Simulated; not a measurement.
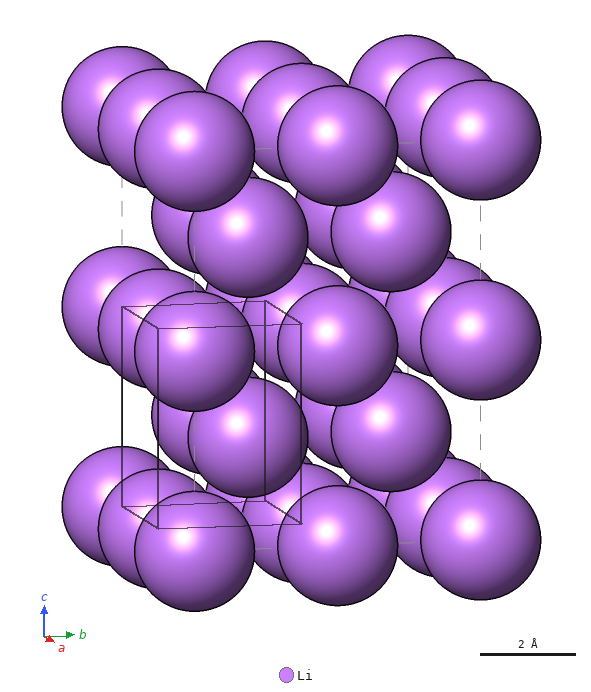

Drawn in the space-filling manner and seen slightly off an axis. A 2×2×2 array of cells is drawn; the conventional unit cell has the solid edges.

The element is lithium. The lattice is body-centred tetragonal and the space group I4/mmm (No. 139). The cell holds two atoms.

Starting structure: a structure as deposited in the Crystallography Open Database. The cell was then strained or its atoms displaced on purpose. A calculation with the program used it as input.

Cost: the run behind this took 1.2 s of wall time on one thread of Intel Xeon 6975P-C (Granite Rapids), with a peak memory of 0.36 GiB. The host was shared, so the time is rough. The program was a development build.
